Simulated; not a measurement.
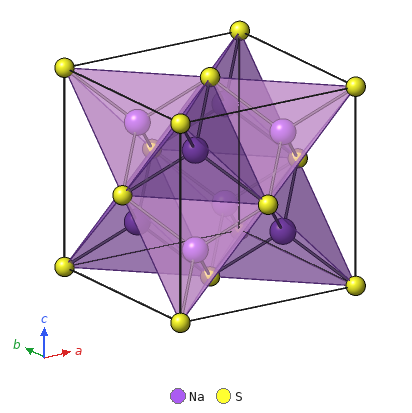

This polyhedral model is shown from a general direction. The edges of the conventional unit cell are marked. Cell: a = 6.568 Å, b = 6.568 Å, c = 6.568 Å, α = 90.00°, β = 90.00°, γ = 90.00°.

- Its composition is Na₂S.
- It belongs to space group Fm-3m (No. 225) and has a face-centred cubic lattice.
- The arrangement is known as antifluorite.
- Atoms per cell: 12 (8 Na, 4 S).
- The polyhedra are NaS4 tetrahedra; they share corners and edges.
- The neighbours of Na are four S in a tetrahedral arrangement at about 2.8 Å. The coordination shell of S holds eight Na in a cubic arrangement at about 2.8 Å.
- The bonds build a three-dimensional framework.

The structure was taken from a structure as deposited in the Crystallography Open Database. Earlier steps of the study may have refined or changed the cell and positions. It went into a calculation with the program.

Time and hardware: the run behind this (3 atoms in its input) took 26 s of wall time on one thread of Arm Neoverse V1. The host was shared with other jobs. The program was a development build.
